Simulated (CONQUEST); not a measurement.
# A series of single points on AlN

System: AlN (4 atoms in the cell).
Method: Kohn-Sham DFT of a periodic cell, PBE, PseudoDojo NC PBE, no spin polarisation (CONQUEST 1.3).

The 7 runs differ only in the geometry, by an even scaling of the cell at fixed fractional positions. The structure derives from a Materials Project entry.

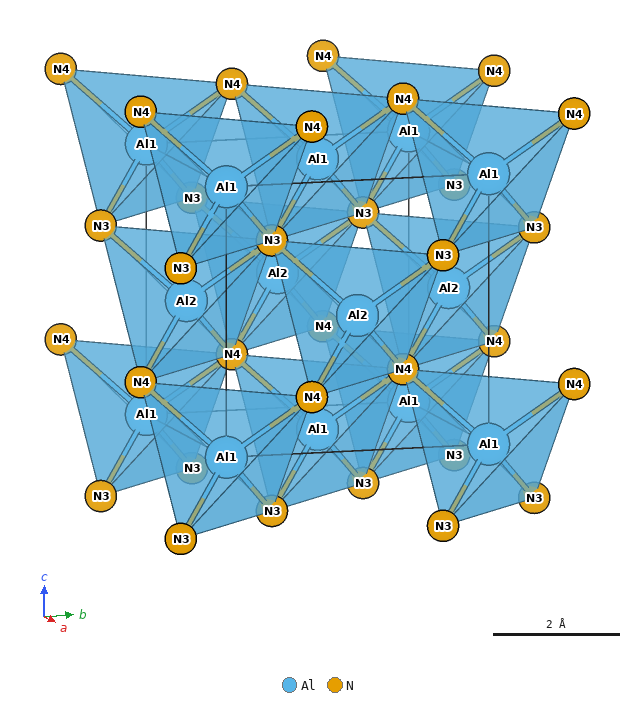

Figure 1. The structure of run 4 (polyhedral view of the cell 2 times as large as that of the calculation, set on its symmetry axes, seen slightly off an axis; polyhedra are completed across the faces of the cell; atoms are numbered from 1 in the order of the input).

## Input of run 4
```
IO.Title AlN
IO.Coordinates coords.dat
IO.FractionalAtomicCoords T
IO.Iprint 2
IO.Iprint_init 1
General.NumberOfSpecies 2
General.PseudopotentialType hamann
AtomMove.TypeOfRun static
AtomMove.FullStress T
Grid.PointsAlongX 36
Grid.PointsAlongY 36
Grid.PointsAlongZ 48
DM.SolutionMethod diagon
Diag.MPMesh T
Diag.GammaCentred T
Diag.MPMeshX 9
Diag.MPMeshY 9
Diag.MPMeshZ 6
Diag.kT 0.00183747
minE.SCTolerance 1e-6
SC.MaxIters 100
IO.AtomChargeOutput T
%block ChemicalSpeciesLabel
1 26.980 Al
2 14.010 N
%endblock
```

Command:
```bash
Conquest
```

Lattice vectors (Å) and fractional positions of run 4:
```
   3.088633    0.000000    0.000000
   0.000000    3.088633    0.000000
   0.000000    0.000000    4.367987
Al  0.000000  0.000000  0.000000
Al  0.500000  0.500000  0.500000
N   0.000000  0.500000  0.750000
N   0.500000  0.000000  0.250000
```

Run 2 has the same physical settings and fractional positions; its lattice vectors (Å) are:
```
   3.046890    0.000000    0.000000
   0.000000    3.046890    0.000000
   0.000000    0.000000    4.308953
```

## Results, with one run withheld

| run | volume per atom (Å³) | free energy per atom, from the lowest run given (meV) | pressure (GPa) | gap on the mesh (eV) |
| --- | --- | --- | --- | --- |
| 1 | 9.792 | 84.27 | 25.80 | 3.35 |
| 2 | 10.001 | ? | ? | ? |
| 3 | 10.209 | 31.82 | 14.28 | 3.33 |
| 4 | 10.417 | 16.24 | 9.74 | 3.32 |
| 5 | 10.626 | 5.93 | 5.92 | 3.31 |
| 6 | 10.834 | 0.66 | 2.25 | 3.30 |
| 7 | 11.042 | 0.00 | −1.22 | 3.29 |

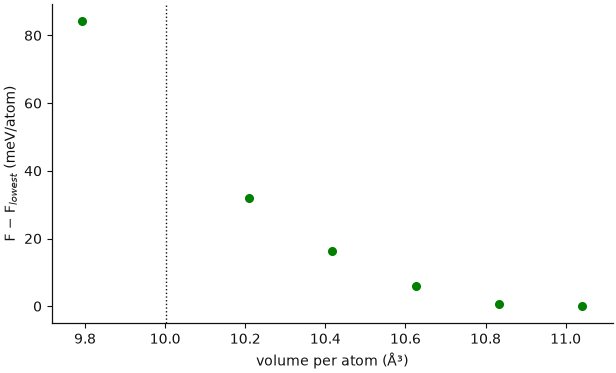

Figure 2. Free energy per atom of the runs given; the dotted line marks run 2.

What should run 2 give?

A cubic polynomial in V^(−2/3) (the Birch–Murnaghan form), fitted to the 6 runs given, misses them by at most 0.15 meV per atom. With x = V^(−2/3) − 0.20891 Å⁻², it reads F = 12.849 + 4107.4 x + 3.3367e+05 x² + 1.7121e+06 x³ (meV per atom). At run 2 it gives 54.28 meV per atom, and the run itself gives 54.36. The slope of the fit gives a pressure −dF/dV of 19.96 GPa there, and the run prints 20.32 GPa. The two needn't agree exactly: the fit is approximate, and the printed stress carries an error of its own. The fit has its minimum at 10.979 Å³ per atom, where V d²F/dV² gives 160 GPa: the bulk modulus at this level, since symmetry fixes the shape and the positions. The gap on the mesh goes, without turning, from 3.35 eV in run 1 to 3.29 eV in run 7; run 2 has 3.34 eV. These are gaps of this functional on this mesh, which can miss the band edges; they aren't the measured gap.

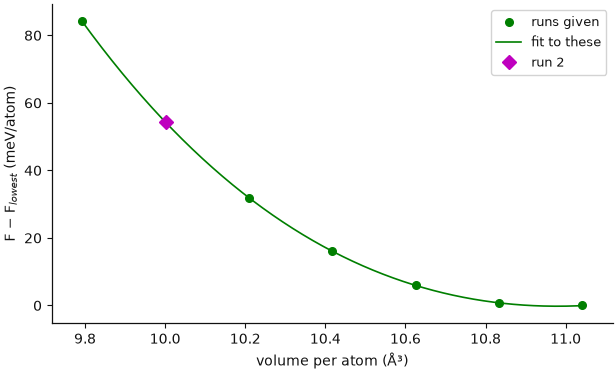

Figure 3. The fit and the withheld run.

## Some lines of the output (run 2)
```
[...]
      Using Fermi-Dirac smearing
          DFT Total Energy                 :       -25.302560042750962 Ha
          DFT Total Energy                 :       -25.506066154429881 Ha
          DFT Total Energy                 :       -25.524066031196732 Ha
          DFT Total Energy                 :       -25.524123581349112 Ha
          DFT Total Energy                 :       -25.524123620429183 Ha
          DFT Total Energy                 :       -25.524123620503623 Ha
          DFT Total Energy                 :       -25.524123621267240 Ha
      |* DFT total energy        =       -25.524123621267240 Ha
    force: Average pressure:     20.31813229 GPa
```

Notes: Points of doubt noted for this run: small atomic basis. With a small basis of atomic orbitals these values can differ much from converged plane-wave results.

Cost: 7 timed runs behind this (PBE equation of state) took 44 to 52 s of wall time each (median 47 s), on one thread of Intel Xeon 6975P-C (Granite Rapids). The hosts were shared, so the times are rough.
